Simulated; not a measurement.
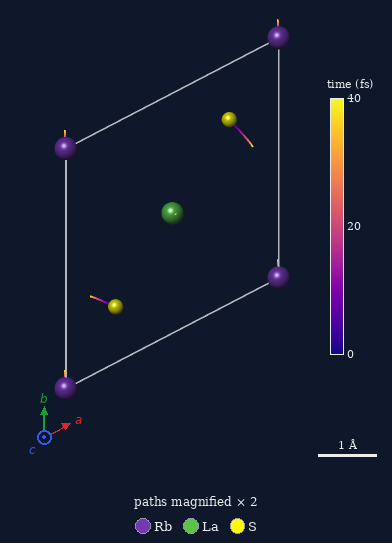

Molecular dynamics of a 4-atom cell of RbLaS₂ (built on the measured structure type), 40 fs long. Lines trace each atom's path, coloured by time; spheres stand at the starting positions. The excursions are magnified 2 times. Seen along the c axis in the reduced simulation cell.

Method: DFT, r2SCAN, plane waves, PAW. Settings: plane-wave cutoff 500 eV; k-point mesh 4 × 4 × 4; Fermi-Dirac smearing 0.112 eV; constant energy (NVE); velocities drawn for 1300 K; time step 2 fs.

The input:
```yaml
crystal:
  lattice:
    - [2.1578729616, 1.2458485353, 7.6598450468]
    - [-2.1578729616, 1.2458485353, 7.6598450468]
    - [0.0, -2.4916970705, 7.6598450468]
  atoms:
    - { symbol: Rb, position: [0.0, 0.0, 0.0] }
    - { symbol: La, position: [0.5, 0.5, 0.5] }
    - { symbol: S, position: [0.2330588998, 0.2330588998, 0.2330588998] }
    - { symbol: S, position: [0.7669411002, 0.7669411002, 0.7669411002] }
kpoints:
  mp_grid: { grid: [4, 4, 4] }
hamiltonian:
  xc: r2scan
scf:
  occupations: { method: fermi_dirac, width: 0.112 }
md:
  ensemble: nve
  temperature: 1300
  timestep: 2.0
  n_steps: 20
  initial_velocities: maxwell_boltzmann
  seed: 6703
```

Launched with:
```bash
dft run input.yaml --threads 4 --pin off --max-ram 3686MiB --backend cpu --events-out ev --progress --plain --runs-dir out
```

Describe the motion.

Answer. Root-mean-square distances from the starting positions over the second half, with the common drift of all atoms taken out: S 0.24 Å, Rb 0.14 Å, La 0.08 Å. The run lasts only 40 fs, too short to tell vibration from diffusion. The mean temperature in the second half is 479 K (standard deviation 223 K). The potential energy still changes at the end, so equilibrium isn't shown. The potential energy in the second half lies on average 79.6 meV per atom above the first frame. The total energy stays between 0 and 0.12 meV per atom of its start. A straight-line fit has a slope that amounts to +0.13 meV per atom over 40 fs (0.2 % of the mean kinetic energy), and the ripple about it is under 0.1 % of the kinetic energy's fluctuation. With a drift under 2 % and a ripple under 7 %, the integration is accurate.

Time and hardware: the r2SCAN dynamics run behind this (4 atoms in its input) needed 2.7 min of wall time on 4 threads of Arm Neoverse N1, with a peak memory of 0.71 GiB. The host was shared, so the time is rough. The program was a development build.
